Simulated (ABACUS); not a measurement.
# Ti3AlN (Pm-3m) in ABACUS: equation of state

How stiff is Ti3AlN in PBE, and what volume does it want? The cell is scaled to several volumes.

Everything below comes from runs of ABACUS 3.10.1. Logs are shortened: lines on timing, memory, paths and dates and some standing lists are left out, and cuts for length are marked.

### 1 The crystal as given

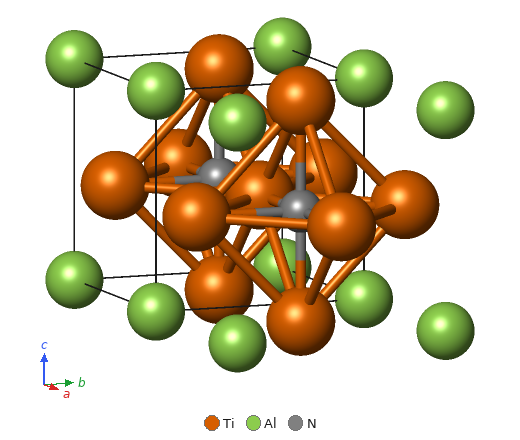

The structure, seen slightly off an axis (titanium orange, aluminium green, nitrogen grey).

The cell comes from a database or a generator and needn't be the stable form of this composition.

### 2 Equation of state, PBE, 13.12 Å³/atom (volume scaled by 0.94)

INPUT

```
INPUT_PARAMETERS
suffix              Ti3AlN
calculation         scf
basis_type          pw
pseudo_dir          ./
symmetry            1
dft_functional      pbe
ecutwfc             84
pseudo_rcut         10
nspin               1
nbands              27
ks_solver           dav
smearing_method     fd
smearing_sigma      0.00367493
scf_thr             1e-08
scf_nmax            100
mixing_type         broyden
mixing_beta         0.7
cal_force           1
cal_stress          1
kpar                4
```

STRU

```
ATOMIC_SPECIES
Ti 47.8670 Ti.upf
Al 26.9815 Al.upf
N 14.0070 N.upf

LATTICE_CONSTANT
1.8897261246

LATTICE_VECTORS
4.0329644210 0.0000000000 0.0000000000
0.0000000000 4.0329644210 0.0000000000
0.0000000000 0.0000000000 4.0329644210

ATOMIC_POSITIONS
Direct

Ti
0.0
3
0.0000000000 0.5000000000 0.5000000000 1 1 1
0.5000000000 0.5000000000 0.0000000000 1 1 1
0.5000000000 0.0000000000 0.5000000000 1 1 1

Al
0.0
1
0.0000000000 0.0000000000 0.0000000000 1 1 1

N
0.0
1
0.5000000000 0.5000000000 0.5000000000 1 1 1
```

KPT

```
K_POINTS
0
Gamma
7 7 7 0 0 0
```

Potentials or basis: PseudoDojo NC SR 0.4.1 PBE standard, plane waves.

Run with:

```sh
$ OMP_NUM_THREADS=1 mpirun -np 4 abacus > log
```

running log:

```text
ABACUS v3.10.1

               Atomic-orbital Based Ab-initio Computation at UStc

 ------------------------------------------------------------------------------------

 READING GENERAL INFORMATION
                           global_out_dir = OUT.Ti3AlN/
                           global_in_card = INPUT
                               pseudo_dir = ./
                              orbital_dir =
                                    DSIZE = 4
                                    GSIZE = 1

 READING UNITCELL INFORMATION
                                    ntype = 3
                  lattice constant (Bohr) = 1.88973
              lattice constant (Angstrom) = 1

 READING ATOM TYPE 1
                               atom label = Ti
                      L=0, number of zeta = 1
                      L=1, number of zeta = 1
                      L=2, number of zeta = 1
             number of atom for this type = 3

 READING ATOM TYPE 2
                               atom label = Al
                      L=0, number of zeta = 1
                      L=1, number of zeta = 1
                      L=2, number of zeta = 1
             number of atom for this type = 1

 READING ATOM TYPE 3
                               atom label = N
                      L=0, number of zeta = 1
                      L=1, number of zeta = 1
                      L=2, number of zeta = 1
             number of atom for this type = 1

                        TOTAL ATOM NUMBER = 5
DIRECT COORDINATES
    atom                   x                   y                   z     mag                  vx                  vy                  vz
taud_Ti1            0.0000000000        0.5000000000        0.5000000000  0.0000        0.0000000000        0.0000000000        0.0000000000
taud_Ti2            0.5000000000        0.5000000000        0.0000000000  0.0000        0.0000000000        0.0000000000        0.0000000000
taud_Ti3            0.5000000000        0.0000000000        0.5000000000  0.0000        0.0000000000        0.0000000000        0.0000000000
taud_Al1            0.0000000000        0.0000000000        0.0000000000  0.0000        0.0000000000        0.0000000000        0.0000000000
taud_N1            0.5000000000        0.5000000000        0.5000000000  0.0000        0.0000000000        0.0000000000        0.0000000000

                          Volume (Bohr^3) = 442.659
                             Volume (A^3) = 65.5953

 Lattice vectors: (Cartesian coordinate: in unit of a_0)
             +4.03296                  +0                  +0
                   +0            +4.03296                  +0
                   +0                  +0            +4.03296
[... 211 lines left out ...]
 projector 4 L=1
      TOTAL NUMBER OF NONLOCAL PROJECTORS = 80

 Init Non-Local PseudoPotential table :
 Init Non-Local-Pseudopotential done.

                                     npwx = 5758

 Make real space PAO into reciprocal space.
       max mesh points in Pseudopotential = 1001
     dq(describe PAO in reciprocal space) = 0.01
                                    max q = 1104

 number of pseudo atomic orbitals for Ti is 4
WARNING: norm of atomic wavefunction # 3 of atomic type Ti is 0.999984, renormalized
WARNING: norm of atomic wavefunction # 4 of atomic type Ti is 0.999619, renormalized

 number of pseudo atomic orbitals for Al is 2
WARNING: norm of atomic wavefunction # 1 of atomic type Al is 0.99999, renormalized
WARNING: norm of atomic wavefunction # 2 of atomic type Al is 0.998797, renormalized

 number of pseudo atomic orbitals for N is 2
WARNING: norm of atomic wavefunction # 2 of atomic type N is 0.999999, renormalized

 -------------------------------------------
 SELF-CONSISTENT
 -------------------------------------------
                                 init_chg = atomic

 PW ALGORITHM --------------- ION=   1  ELEC=   1--------------------------------

 Density error is 0.924898826226
                          Error Threshold = 0.01
----------------------------------------------------------
     Energy           Rydberg                 eV
----------------------------------------------------------
 E_KohnSham     -381.4016893574      -5189.2362020859
 E_Harris       -383.0624778091      -5211.8323882023
 E_Fermi        1.0658355059         14.5014360111
----------------------------------------------------------
[... 87 lines left out ...]
 Density error is 1.32520968596e-09
                          Error Threshold = 4.01441839778e-11
----------------------------------------------------------
     Energy           Rydberg                 eV
----------------------------------------------------------
 E_KohnSham     -381.8542066763      -5195.3930160668
 E_KS(sigma->0) -381.8529897132      -5195.3764584350
 E_Harris       -381.8543397105      -5195.3948260909
 E_band         -30.0885418764       -409.3756140311
 E_one_elec     -151.9700247427      -2067.6582617020
 E_Hartree      94.9971502787        1292.5025375525
 E_xc           -61.1542806082       -832.0466733625
 E_Ewald        -263.7246176779      -3588.1575032912
 E_entropy(-TS) -0.0024339261        -0.0331152637
 E_descf        0.0000000000         0.0000000000
 E_exx          0.0000000000         0.0000000000
 E_Fermi        1.0431574535         14.1928852790
----------------------------------------------------------

 charge density convergence is achieved
 final etot is -5195.3930161 eV
 EFERMI = 14.192885279 eV

 STATE ENERGY(eV) AND OCCUPATIONS    NSPIN == 1
 1/5 kpoint (Cartesian) = 0.0000 0.0000 0.0000 (5743 pws)
       1       -42.7749     0.00583090
       2       -42.6038     0.00583090
       3       -42.6038     0.00583090
       4       -19.3372     0.00583090
       5       -19.3372     0.00583090
       6       -19.3372     0.00583090
[... 135 lines left out ...]
      26        15.6525    1.46766e-14
      27        16.0783    2.93988e-18

------------------------------------------------------------------------------------------
 TOTAL-FORCE (eV/Angstrom)
------------------------------------------------------------------------------------------
                       Ti1         0.0000000000         0.0000000000         0.0000000000
                       Ti2         0.0000000000         0.0000000000         0.0000000000
                       Ti3         0.0000000000         0.0000000000         0.0000000000
                       Al1         0.0000000000         0.0000000000         0.0000000000
                        N1         0.0000000000         0.0000000000         0.0000000000
------------------------------------------------------------------------------------------

----------------------------------------------------------------
 TOTAL-STRESS (KBAR)
----------------------------------------------------------------
       128.8488911852        -0.0000000000        -0.0000000000
        -0.0000000000       128.8488911852         0.0000000000
        -0.0000000000         0.0000000000       128.8488911852
----------------------------------------------------------------
 TOTAL-PRESSURE: 128.848891 KBAR

 --------------------------------------------
 !FINAL_ETOT_IS -5195.3930160668260214 eV
 --------------------------------------------
```

stdout:

```text
ABACUS v3.10.1

               Atomic-orbital Based Ab-initio Computation at UStc

%%%%%%%%%%%%%%%%%%%%%%%%%%%%%%%%%%%%%%%%%%%%%%%%%%%%%%%%%%%%%%%%%%%%%%%%%%%%%%%%%%%%%%%%%%%%%%%%%%%%%%%%%
 Warning: the number of valence electrons in pseudopotential > 4 for Ti: [Ar] 3d2 4s2
[... 36 lines left out ...]
 TOTAL-STRESS (KBAR)
----------------------------------------------------------------
       128.8488911852        -0.0000000000        -0.0000000000
        -0.0000000000       128.8488911852         0.0000000000
        -0.0000000000         0.0000000000       128.8488911852
----------------------------------------------------------------
 TOTAL-PRESSURE: 128.848891 KBAR
```

Wall time 11 s (4 MPI ranks of AMD EPYC 9R14 (Zen 4), shared host); peak memory 0.52 GiB.

Results:

| Property | Result |
| --- | --- |
| Free energy | -5195.3930 eV |
| Pressure | 12.9 GPa |
| Band gap on the k mesh | none (metal or under the smearing width) |

Caveat: there are fewer bands than atomic start orbitals, so a level may be missed at k points of high symmetry.

### 3 Equation of state, PBE, 13.40 Å³/atom (volume scaled by 0.96)

INPUT is that of step 2.

Edit STRU of step 2 so:

```diff
@@ -9,5 +9,5 @@
 LATTICE_VECTORS
-4.0329644210 0.0000000000 0.0000000000
-0.0000000000 4.0329644210 0.0000000000
-0.0000000000 0.0000000000 4.0329644210
+4.0613665147 0.0000000000 0.0000000000
+0.0000000000 4.0613665147 0.0000000000
+0.0000000000 0.0000000000 4.0613665147
```

KPT is that of step 2.

Potentials or basis: PseudoDojo NC SR 0.4.1 PBE standard, plane waves.

Run with:

```sh
$ OMP_NUM_THREADS=1 mpirun -np 4 abacus > log
```

Run time: 12 s. Hardware: 4 MPI ranks of AMD EPYC 9R14 (Zen 4), shared host; peak memory 0.52 GiB.

Results (log left out):

| Property | Result |
| --- | --- |
| Free energy | -5195.4863 eV |
| Pressure | 8.6 GPa |
| Band gap on the k mesh | none (metal or under the smearing width) |

Caveat: there are fewer bands than atomic start orbitals, so a level may be missed at k points of high symmetry.

### 4 Equation of state, PBE, 13.68 Å³/atom (volume scaled by 0.98)

INPUT is that of step 3.

Edit STRU of step 3 so:

```diff
@@ -9,5 +9,5 @@
 LATTICE_VECTORS
-4.0613665147 0.0000000000 0.0000000000
-0.0000000000 4.0613665147 0.0000000000
-0.0000000000 0.0000000000 4.0613665147
+4.0893768240 0.0000000000 0.0000000000
+0.0000000000 4.0893768240 0.0000000000
+0.0000000000 0.0000000000 4.0893768240
```

KPT is that of step 3.

Run with:

```sh
$ OMP_NUM_THREADS=1 mpirun -np 4 abacus > log
```

It took 13 s on 4 MPI ranks of AMD EPYC 9R14 (Zen 4), shared host; peak memory 0.52 GiB.

It converged, with:

```
Free energy            : -5195.5440 eV
Pressure               : 4.7 GPa
Band gap on the k mesh : none (metal or under the smearing width)
```

Caveat: there are fewer bands than atomic start orbitals, so a level may be missed at k points of high symmetry.

### 5 Equation of state, PBE, 13.96 Å³/atom

INPUT is that of step 4.

Edit STRU of step 4 so:

```diff
@@ -9,5 +9,5 @@
 LATTICE_VECTORS
-4.0893768240 0.0000000000 0.0000000000
-0.0000000000 4.0893768240 0.0000000000
-0.0000000000 0.0000000000 4.0893768240
+4.1170085867 0.0000000000 0.0000000000
+0.0000000000 4.1170085867 0.0000000000
+0.0000000000 0.0000000000 4.1170085867
```

KPT is that of step 4.

Run with:

```sh
$ OMP_NUM_THREADS=1 mpirun -np 4 abacus > log
```

It took 12 s on 4 MPI ranks of AMD EPYC 9R14 (Zen 4), shared host; peak memory 0.52 GiB.

Results (log left out):

```
Free energy            : -5195.5695 eV
Pressure               : 1.2 GPa
Band gap on the k mesh : none (metal or under the smearing width)
```

Caveat: there are fewer bands than atomic start orbitals, so a level may be missed at k points of high symmetry.

### 6 Equation of state, PBE, 14.24 Å³/atom (volume scaled by 1.02)

INPUT is that of step 5.

Edit STRU of step 5 so:

```diff
@@ -9,5 +9,5 @@
 LATTICE_VECTORS
-4.1170085867 0.0000000000 0.0000000000
-0.0000000000 4.1170085867 0.0000000000
-0.0000000000 0.0000000000 4.1170085867
+4.1442743388 0.0000000000 0.0000000000
+0.0000000000 4.1442743388 0.0000000000
+0.0000000000 0.0000000000 4.1442743388
```

KPT is that of step 5.

Potentials or basis: PseudoDojo NC SR 0.4.1 PBE standard, plane waves.

Run with:

```sh
$ OMP_NUM_THREADS=1 mpirun -np 4 abacus > log
```

It took 13 s on 4 MPI ranks of AMD EPYC 9R14 (Zen 4), shared host; peak memory 0.52 GiB.

Results (log left out):

| Quantity | Value |
| --- | --- |
| Free energy | -5195.5659 eV |
| Pressure | -2.0 GPa |
| Band gap on the k mesh | none (metal or under the smearing width) |

Caveat: there are fewer bands than atomic start orbitals, so a level may be missed at k points of high symmetry.

### 7 Equation of state, PBE, 14.51 Å³/atom (volume scaled by 1.04)

INPUT is that of step 6.

Edit STRU of step 6 so:

```diff
@@ -9,5 +9,5 @@
 LATTICE_VECTORS
-4.1442743388 0.0000000000 0.0000000000
-0.0000000000 4.1442743388 0.0000000000
-0.0000000000 0.0000000000 4.1442743388
+4.1711859652 0.0000000000 0.0000000000
+0.0000000000 4.1711859652 0.0000000000
+0.0000000000 0.0000000000 4.1711859652
```

KPT is that of step 6.

Run with:

```sh
$ OMP_NUM_THREADS=1 mpirun -np 4 abacus > log
```

It took 12 s on 4 MPI ranks of AMD EPYC 9R14 (Zen 4), shared host; peak memory 0.56 GiB.

It converged, with:

```
Free energy            : -5195.5360 eV
Pressure               : -4.8 GPa
Band gap on the k mesh : none (metal or under the smearing width)
```

Caveat: there are fewer bands than atomic start orbitals, so a level may be missed at k points of high symmetry.

### 8 Equation of state, PBE, 14.79 Å³/atom (volume scaled by 1.06)

INPUT is that of step 7.

Edit STRU of step 7 so:

```diff
@@ -9,5 +9,5 @@
 LATTICE_VECTORS
-4.1711859652 0.0000000000 0.0000000000
-0.0000000000 4.1711859652 0.0000000000
-0.0000000000 0.0000000000 4.1711859652
+4.1977547450 0.0000000000 0.0000000000
+0.0000000000 4.1977547450 0.0000000000
+0.0000000000 0.0000000000 4.1977547450
```

KPT is that of step 7.

Run with:

```sh
$ OMP_NUM_THREADS=1 mpirun -np 4 abacus > log
```

Wall time 14 s (4 MPI ranks of AMD EPYC 9R14 (Zen 4), shared host); peak memory 0.6 GiB.

It converged, with:

* Free energy: -5195.4825 eV
* Pressure: -7.4 GPa
* Band gap on the k mesh: none (metal or under the smearing width)

Caveat: there are fewer bands than atomic start orbitals, so a level may be missed at k points of high symmetry.

### 9 Equation of state, PBE

Potentials or basis: PseudoDojo NC SR 0.4.1 PBE standard, plane waves.

This step only gathers the single runs of the series.

Results:

- Equilibrium volume: 14.06 Å³/atom
- Bulk modulus: 162 GPa
- Pressure derivative of the bulk modulus: 4.1

Energy against volume, from the lowest point:
```csv
volume (Å³/atom),energy (meV/atom)
13.119,35.29
13.398,16.63
13.677,5.10
13.956,0.00
14.236,0.72
14.515,6.68
14.794,17.39
```

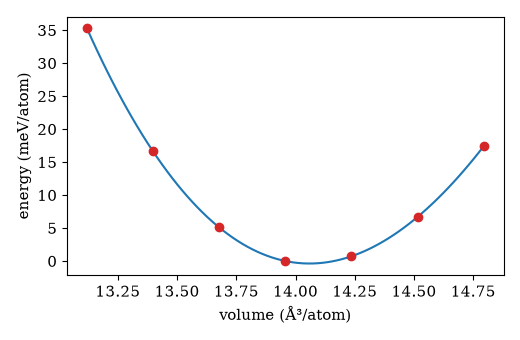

Energy against volume with the fitted curve.

PBE usually gives volumes a little too large and moduli too small. Zero-point motion and thermal expansion aren't in these numbers.
